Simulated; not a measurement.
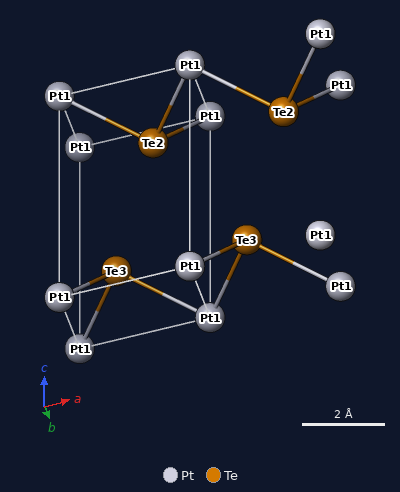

Fig. 1: The structure of run A (ball-and-stick view of the cell of the calculation, repeated 2 × 1 × 1, seen at an oblique angle; atoms are numbered from 1 in the order of the input). An atom can appear more than once, as a periodic image.

# Two runs on PtTe₂

System: PtTe₂ (P-3m1, 3 atoms in the cell).
Method of run A: Kohn-Sham DFT of a periodic cell, BLYP with D3(BJ), built-in PAW, no spin polarisation.

The structure derives from an entry of the Crystallography Open Database. Text and figures count atoms from 1; the logs count them from 0 in places.

**The input, run A**
```yaml
crystal:
  lattice:
    - [4.01, 0.0, 0.0]
    - [-2.005, 3.4727618692, 0.0]
    - [0.0, 0.0, 5.201]
  atoms:
    - { symbol: Pt, position: [0.0, 0.0, 0.0] }
    - { symbol: Te, position: [0.6666666667, 0.3333333333, 0.75] }
    - { symbol: Te, position: [0.3333333333, 0.6666666667, 0.25] }
hamiltonian:
  xc: blyp
  pseudopotentials: { kind: paw }
  dispersion: d3bj
kpoints:
  mp_grid: { grid: [8, 8, 5] }
scf:
  occupations: { method: fermi_dirac, width: 0.05 }
output:
  forces: true
  stress: true
  write_density: true
  write_potential: true
  elf: true
  volumetric_format: npy
relax:
  f_tol: 0.01
  max_steps: 40
  cell: { stress_tol: 0.05 }
```

Launched with:
```bash
dft run input.yaml --threads 2 --pin off --max-ram 5632MiB --backend cpu --events-out ev --progress --plain --runs-dir out
```

Hardware: 2 threads of Intel Xeon (Granite Rapids), 16 GiB of memory available, shared host.

**Output, shortened to warnings, some set-up lines, iterations and results (run A)**
```
Basis set: ecut = 420 eV, 1409 PW (Γ), exchange–correlation on 54×54×72 points (8 copies of the dense FFT grid, shifted against one another)
Symmetry: 12 space group operations
k-points: 40 of 320
Initial density: superposition of atomic densities (neutral atoms: chi_scale 0, normalization atom), corrected by the library's trained network
[...]
SCF iter   1: F=—  HF=-26547.981687 eV  |F-HF|=—  |Δ(HF+E_count)|=         —  Δρ=6.59e-3  dr2=3.22e-2  ethr=1.77e-3  ⟨swp⟩=6.5  Hψ=5257  notcnv=0
SCF iter   2: F=—  HF=-26547.971459 eV  |F-HF|=—  |Δ(HF+E_count)|=   1.02e-2  Δρ=1.56e-3  dr2=1.30e-3  ethr=6.44e-5  ⟨swp⟩=2.0  Hψ=2146  notcnv=0  defer=4
SCF iter   3: F=—  HF=-26547.971593 eV  |F-HF|=—  |Δ(HF+E_count)|=   1.34e-4  Δρ=8.01e-4  dr2=3.94e-4  ethr=2.60e-6  ⟨swp⟩=2.0  Hψ=2198  notcnv=0  defer=4
SCF iter   4: F=—  HF=-26547.971452 eV  |F-HF|=—  |Δ(HF+E_count)|=   1.41e-4  Δρ=1.02e-4  dr2=6.13e-6  ethr=7.88e-7  ⟨swp⟩=2.0  Hψ=2155  notcnv=0  defer=4
SCF iter   5: F=—  HF=-26547.971462 eV  |F-HF|=—  |Δ(HF+E_count)|=   1.00e-5  Δρ=2.03e-5  dr2=2.74e-7  ethr=1.23e-8  ⟨swp⟩=3.0  Hψ=2308  notcnv=0  defer=4
[... 34 lines ...]
SCF iter   3: F=—  HF=-26548.150005 eV  |F-HF|=—  |Δ(HF+E_count)|=   1.13e-8  Δρ=3.38e-6  dr2=1.09e-8  ethr=6.93e-11  ⟨swp⟩=2.0  Hψ=2072  notcnv=0
SCF iter   4: F=—  HF=-26548.150005 eV  |F-HF|=—  |Δ(HF+E_count)|=   2.51e-9  Δρ=9.01e-7  dr2=4.59e-10  ethr=2.17e-11  ⟨swp⟩=2.0  Hψ=2038  notcnv=0
SCF iter   5: F=-26548.150005 eV  HF=-26548.150005 eV  |F-HF|=1.82e-11  |Δ(HF+E_count)|=  2.04e-10  Δρ=1.48e-7  dr2=1.10e-11  ethr=1.00e-12  ⟨swp⟩=5.8  Hψ=7348  notcnv=0
SCF 6 converged in 5 iterations: F = -26548.150005 eV  dr2 = 1.10e-11
relax step   6: F+E_penalty+E_count = -26548.15000452 eV  Δ(F+E_penalty+E_count) = -2.649e-4 eV  max|allowed force component| = 8.234e-4 eV/Å  Δτ_max = 0.0000 Å  P = -0.004 …
basis re-selected at this cell: Δ(F+E_penalty+E_count) = -2.649e-4 eV, ΔP = -0.002 GPa vs the last step (what re-selecting the basis moved, of the pressure what is left beyond the Pulay correction that the steps carried, after the strain that the cell walked since its last selection, with what the …
SCF converged after 5 iterations
Free energy (F): -26548.150005 eV
Harris-Foulkes:  -26548.150005 eV  (|F-HF|=1.82e-11)
Internal energy: -26548.136127 eV  (E = F + TS)
E sigma→0 (E₀):  -26548.143066 eV
Entropy (-TS):   -0.013878 eV (-4.626 meV/atom)
Fermi energy:    14.219155 eV
--- Per-component energies (eV) ---
  E_band       = -671.683226
  E_kinetic    = 1004.824702
  E_local      = -4359.109262  (includes V_loc(G=0)·N_el)
  E_nonlocal   = -426.822964
  E_hartree    = 2327.614643
  E_xc         = -504.935720
  E_vxc        = -503.128705  (∫ρ·V_xc dr)
  E_paw        = -18846.919039  (= ΣΔE_a)
  E_vpaw       = -1042.676160  (= ΣTr[D̂ρ^β])
  E_aug_tail   = -0.000203  (compensation charges beyond the density's cutoff)
  E_ewald      = -5738.948913
  E_disp       = -3.923640  (pairwise vdW)
  E_core_change = 0.084269  (= ΣΔE_core)
  E_smearing   = -0.013878  (= −TS)
  E_closure    = 0.000000  (closes the sum)
  Σ components = -26548.150005   (vs F -26548.150005, Δ=0.00e0)
--- Forces (eV/Å), atoms counted from 1 ---
  atom   1  Pt     0.00000000     0.00000000     0.00000000
  atom   2  Te     0.00000000    -0.00000000    -0.00082341
  atom   3  Te    -0.00000000     0.00000000     0.00082341
  max |Σ_I F_I| component: 1.01e-18 eV/Å
--- Stress (GPa, compression-positive) ---
       -0.013071      -0.000000      -0.000000
       -0.000000      -0.013071      -0.000000
       -0.000000       0.000000       0.013123
  P = ⅓ Tr σ = -0.0043 GPa (-0.043 kbar)
--- Relaxed structure (5 steps of the walk, 5 accepted, 1 SCFs on fresh bases) ---
  F+E_penalty+E_count = -26548.15000452 eV   max|allowed force component| = 8.234e-4 eV/Å   (the final SCF, on the basis selected at the relaxed cell)
  cell:  # Å, volume = 73.3564 Å³
    - [4.061090942396845, 0.0, 2.9026369396798482e-33]
[...]
```

For run B the input was changed thus:
```diff
-  dispersion: d3bj
+  dispersion: d4
```

Predict how the results change.

The total energies belong to different models, so their difference says nothing on which is more stable or more accurate. The volume per atom goes from 24.45 to 24.94 Å³. The number of SCF iterations is the same.

**Output, shortened to warnings, some set-up lines, iterations and results (run B)**
```
Basis set: ecut = 420 eV, 1409 PW (Γ), exchange–correlation on 54×54×72 points (8 copies of the dense FFT grid, shifted against one another)
Symmetry: 12 space group operations
k-points: 40 of 320
Initial density: superposition of atomic densities (neutral atoms: chi_scale 0, normalization atom), corrected by the library's trained network
[...]
SCF iter   1: F=—  HF=-26547.458481 eV  |F-HF|=—  |Δ(HF+E_count)|=         —  Δρ=6.59e-3  dr2=3.22e-2  ethr=1.77e-3  ⟨swp⟩=6.5  Hψ=5257  notcnv=0
SCF iter   2: F=—  HF=-26547.448253 eV  |F-HF|=—  |Δ(HF+E_count)|=   1.02e-2  Δρ=1.56e-3  dr2=1.30e-3  ethr=6.44e-5  ⟨swp⟩=2.0  Hψ=2146  notcnv=0  defer=4
SCF iter   3: F=—  HF=-26547.448387 eV  |F-HF|=—  |Δ(HF+E_count)|=   1.34e-4  Δρ=8.01e-4  dr2=3.94e-4  ethr=2.60e-6  ⟨swp⟩=2.0  Hψ=2198  notcnv=0  defer=4
SCF iter   4: F=—  HF=-26547.448247 eV  |F-HF|=—  |Δ(HF+E_count)|=   1.41e-4  Δρ=1.02e-4  dr2=6.13e-6  ethr=7.88e-7  ⟨swp⟩=2.0  Hψ=2155  notcnv=0  defer=4
SCF iter   5: F=—  HF=-26547.448257 eV  |F-HF|=—  |Δ(HF+E_count)|=   1.00e-5  Δρ=2.03e-5  dr2=2.74e-7  ethr=1.23e-8  ⟨swp⟩=3.0  Hψ=2308  notcnv=0  defer=4
[... 34 lines ...]
SCF iter   4: F=—  HF=-26547.640174 eV  |F-HF|=—  |Δ(HF+E_count)|=   1.17e-7  Δρ=1.46e-6  dr2=1.31e-9  ethr=8.46e-11  ⟨swp⟩=2.0  Hψ=2040  notcnv=0
SCF iter   5: F=—  HF=-26547.640174 eV  |F-HF|=—  |Δ(HF+E_count)|=   5.84e-9  Δρ=3.00e-7  dr2=4.15e-11  ethr=2.61e-12  ⟨swp⟩=2.0  Hψ=2040  notcnv=0
SCF iter   6: F=-26547.640174 eV  HF=-26547.640174 eV  |F-HF|=1.46e-11  |Δ(HF+E_count)|=  4.40e-10  Δρ=4.58e-8  dr2=1.20e-12  ethr=1.00e-12  ⟨swp⟩=7.0  Hψ=5929  notcnv=0
SCF 6 converged in 6 iterations: F = -26547.640174 eV  dr2 = 1.20e-12
relax step   6: F+E_penalty+E_count = -26547.64017423 eV  Δ(F+E_penalty+E_count) = -6.297e-4 eV  max|allowed force component| = 1.253e-3 eV/Å  Δτ_max = 0.0000 Å  P = +0.002 …
basis re-selected at this cell: Δ(F+E_penalty+E_count) = -6.297e-4 eV, ΔP = -0.004 GPa vs the last step (what re-selecting the basis moved, of the pressure what is left beyond the Pulay correction that the steps carried, after the strain that the cell walked since its last selection, with what the …
SCF converged after 6 iterations
Free energy (F): -26547.640174 eV
Harris-Foulkes:  -26547.640174 eV  (|F-HF|=1.46e-11)
Internal energy: -26547.625948 eV  (E = F + TS)
E sigma→0 (E₀):  -26547.633061 eV
Entropy (-TS):   -0.014227 eV (-4.742 meV/atom)
Fermi energy:    13.827488 eV
--- Per-component energies (eV) ---
  E_band       = -688.734705
  E_kinetic    = 1003.822181
  E_local      = -4446.120443  (includes V_loc(G=0)·N_el)
  E_nonlocal   = -426.885140
  E_hartree    = 2362.798345
  E_xc         = -504.530507
  E_vxc        = -502.563723  (∫ρ·V_xc dr)
  E_paw        = -18846.839398  (= ΣΔE_a)
  E_vpaw       = -1042.584053  (= ΣTr[D̂ρ^β])
  E_aug_tail   = -0.000244  (compensation charges beyond the density's cutoff)
  E_ewald      = -5686.615186
  E_disp       = -3.339823  (pairwise vdW)
  E_core_change = 0.084269  (= ΣΔE_core)
  E_smearing   = -0.014227  (= −TS)
  E_closure    = 0.000000  (closes the sum)
  Σ components = -26547.640174   (vs F -26547.640174, Δ=0.00e0)
--- Forces (eV/Å), atoms counted from 1 ---
  atom   1  Pt     0.00000000    -0.00000000     0.00000000
  atom   2  Te     0.00000000     0.00000000    -0.00125288
  atom   3  Te    -0.00000000     0.00000000     0.00125288
  max |Σ_I F_I| component: 5.78e-19 eV/Å
--- Stress (GPa, compression-positive) ---
       -0.012626      -0.000000      -0.000000
       -0.000000      -0.012626      -0.000000
       -0.000000      -0.000000       0.030327
  P = ⅓ Tr σ = 0.0017 GPa (0.017 kbar)
--- Relaxed structure (5 steps of the walk, 5 accepted, 1 SCFs on fresh bases) ---
  F+E_penalty+E_count = -26547.64017423 eV   max|allowed force component| = 1.253e-3 eV/Å   (the final SCF, on the basis selected at the relaxed cell)
  cell:  # Å, volume = 74.8335 Å³
    - [4.077769009411835, 3.7312154006394096e-33, 7.410987931097486e-33]
[...]
```

**The two runs side by side**

| quantity | run A | run B |
| --- | --- | --- |
| outcome | converged | converged |
| free energy per atom (eV) | −8849.3833 | −8849.2134 |
| energy per atom, smearing taken to zero (eV) | −8849.3810 | −8849.2110 |
| gap on the mesh (eV) | 0.00 | 0.00 |
| pressure (GPa) | 0.00 | 0.00 |
| volume per atom (Å³) | 24.45 | 24.94 |
| largest force (eV/Å) | 0.001 | 0.001 |
| SCF iterations | 32 | 32 |
| irreducible k-points | 40 | 40 |
| wall time (shared host) | 7.9 s | 7.7 s |

For both runs: Points of doubt noted for this run: forces on files of another functional. Spin–orbit coupling is left out, which matters for Pt.
